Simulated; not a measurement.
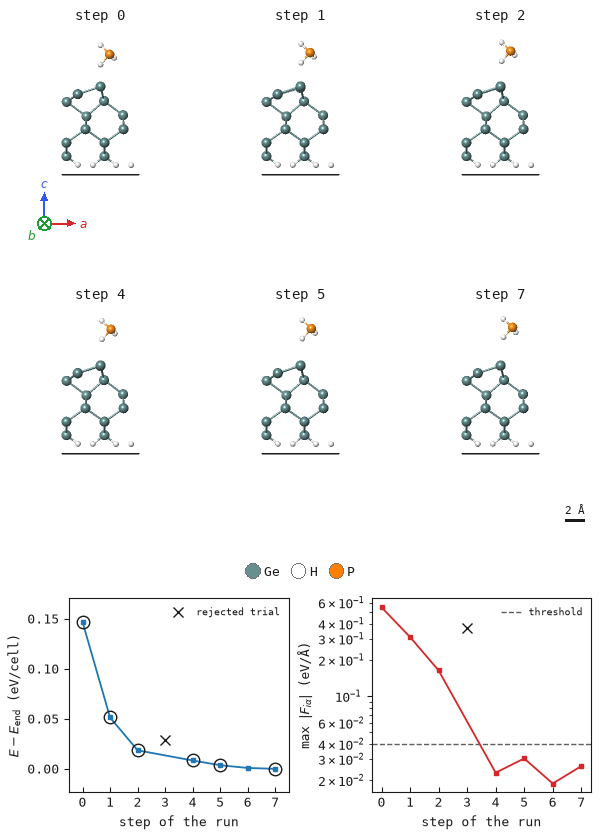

Frames of a constrained relaxation of a slab of composition Ge$_{24}$PH$_{11}$ (cut from the Fd-3m phase), marked on the history of the run. A ball-and-stick model of the cell of the calculation, outlined in the plane, without the vacuum (origin shifted), seen along the b axis.

Case: 1 PH3 a cell, tilted, over a top Ge site. The slab is the (1 0 0) face of Ge with PH3 on it. 12 atoms are held fixed.

Computed with an electronic-structure code, DFT PBE+D3(BJ), scalar-relativistic, plane waves, PAW.

Input file:
```yaml
crystal:
  lattice:
    - [8.0601468097, 0.0, 0.0]
    - [0.0, 8.0601468097, 0.0]
    - [0.0, 0.0, 28.297276495]
  atoms:
    - { symbol: Ge, position: [0.5, 0.25, 0.3139293604] }
    - { symbol: Ge, position: [0.5, 0.75, 0.3139293604] }
    - { symbol: Ge, position: [0.0, 0.25, 0.3139293604] }
    - { symbol: Ge, position: [0.0, 0.75, 0.3139293604] }
    - { symbol: Ge, position: [0.5, 0.5, 0.3642821256] }
    - { symbol: Ge, position: [0.5, 0.0, 0.3642821256] }
    - { symbol: Ge, position: [0.0, 0.5, 0.3642821256] }
    - { symbol: Ge, position: [0.0, 0.0, 0.3642821256] }
    - { symbol: Ge, position: [0.75, 0.5, 0.4146348906] }
    - { symbol: Ge, position: [0.75, 0.0, 0.4146348906] }
    - { symbol: Ge, position: [0.25, 0.5, 0.4146348906] }
    - { symbol: Ge, position: [0.25, 0.0, 0.4146348906] }
    - { symbol: Ge, position: [0.7625359782, 0.75, 0.4629895254] }
    - { symbol: Ge, position: [0.7625359782, 0.25, 0.4629895254] }
    - { symbol: Ge, position: [0.2437458592, 0.75, 0.4671992089] }
    - { symbol: Ge, position: [0.2437458592, 0.25, 0.4671992089] }
    - { symbol: Ge, position: [-0.0062783403, 0.75, 0.5203396555] }
    - { symbol: Ge, position: [-0.0062783403, 0.25, 0.5203396555] }
    - { symbol: Ge, position: [0.5042440431, 0.75, 0.5168372208] }
    - { symbol: Ge, position: [0.5042440431, 0.25, 0.5168372208] }
    - { symbol: Ge, position: [0.9475805409, 0.0, 0.5743101707] }
    - { symbol: Ge, position: [0.9475805409, 0.5, 0.5743101707] }
    - { symbol: Ge, position: [0.6490232337, 0.0, 0.5458208657] }
    - { symbol: Ge, position: [0.6490232337, 0.5, 0.5458208657] }
    - { symbol: H, position: [0.3498501314, 0.25, 0.28037158] }
    - { symbol: H, position: [0.3498501314, 0.75, 0.28037158] }
    - { symbol: H, position: [0.8486552874, 0.25, 0.2808608183] }
    - { symbol: H, position: [0.8486552874, 0.75, 0.2808608183] }
    - { symbol: H, position: [0.6523907801, 0.25, 0.2812426492] }
    - { symbol: H, position: [0.6523907801, 0.75, 0.2812426492] }
    - { symbol: H, position: [0.1511611581, 0.25, 0.2807365154] }
    - { symbol: H, position: [0.1511611581, 0.75, 0.2807365154] }
    - { symbol: P, position: [1.0677435771, 0.0075131487, 0.6945019496] }
    - { symbol: H, position: [1.1279047929, 0.170790158, 0.6811190363] }
    - { symbol: H, position: [0.9475805409, 0.0, 0.6562968595] }
    - { symbol: H, position: [0.9488477681, 0.0723498787, 0.7283780013] }
basis:
  ecutwfc: 420
kpoints:
  mp_grid: { grid: [3, 3, 1] }
hamiltonian:
  xc: pbe
  dispersion: d3bj
scf:
  occupations: { method: gaussian, width: 0.1 }
output:
  forces: true
  eigenvalues: true
  write_density: true
  write_potential: true
  elf: true
  volumetric_format: npy
relax:
  adjacent_minimum: "off"
  f_tol: 0.04
  max_steps: 100
  constraints: [{ sites: [0, 1, 2, 3, 4, 5, 6, 7, 8, 9, 10, 11] }]
efield:
  axis: 3
  dipole_correction: true
  ramp_width: 0.04
```

Launched with:
```bash
dft run input.yaml --threads 8 --pin off --max-ram 20480MiB --backend cpu --events-out ev --progress --plain --runs-dir out
```

### Describe the path.

The energy falls by 0.147 eV per cell of the calculation in 6 accepted moves (7 points after the start). Largest force component left free by the constraints: 0.55 eV/Å at the start, 0.026 eV/Å at the end. The line search rejected the trial step at point 3 of the run, counted from 0. The largest move is that of H35, 0.75 Å at 25° to the normal (+c side). By element the largest moves are H 0.75 Å, P 0.71 Å, Ge 0.02 Å. The cell stays as it was. Near-neighbour distances that change, for instance: P33–H34 1.453 → 1.432 Å, Ge13–Ge19 2.580 → 2.585 Å, Ge21–Ge23 2.538 → 2.532 Å, Ge17–Ge21 2.556 → 2.551 Å. From step 0 to 1: P and H atoms move most (0.19 Å), energy −95.5 meV per cell of the calculation. From step 1 to 2: H34 moves most (0.19 Å), energy −32.8 meV per cell of the calculation. From step 2 to 4: H35 moves most (0.10 Å), energy −10.2 meV per cell of the calculation. From step 4 to 5: H35 moves most (0.10 Å), energy −4.7 meV per cell of the calculation. From step 5 to 7: P and H atoms move most (0.19 Å), energy −3.6 meV per cell of the calculation.

```json
{"step": "0", "E − E(0), meV/atom": "0.00", "largest force component, eV/Å": "0.5494", "note": ""}
{"step": "1", "E − E(0), meV/atom": "-2.65", "largest force component, eV/Å": "0.3108", "note": ""}
{"step": "2", "E − E(0), meV/atom": "-3.56", "largest force component, eV/Å": "0.1639", "note": ""}
{"step": "3", "E − E(0), meV/atom": "-3.28", "largest force component, eV/Å": "0.3702", "note": "rejected"}
{"step": "4", "E − E(0), meV/atom": "-3.85", "largest force component, eV/Å": "0.0231", "note": ""}
{"step": "5", "E − E(0), meV/atom": "-3.98", "largest force component, eV/Å": "0.0304", "note": ""}
{"step": "6", "E − E(0), meV/atom": "-4.05", "largest force component, eV/Å": "0.0188", "note": ""}
{"step": "7", "E − E(0), meV/atom": "-4.08", "largest force component, eV/Å": "0.0262", "note": ""}
```

Limits of the set-up: the periodic images lie only 8.1 Å apart, so the values are limited by the cell's size.

Run time: the PBE+D3(BJ) relaxation behind this (36 atoms in its input) needed 7.1 min (wall time) on 8 threads of Intel Xeon Platinum 8259CL (Skylake/Cascade Lake), with a peak memory of 7.5 GiB. The host was shared, and the program was a development build.
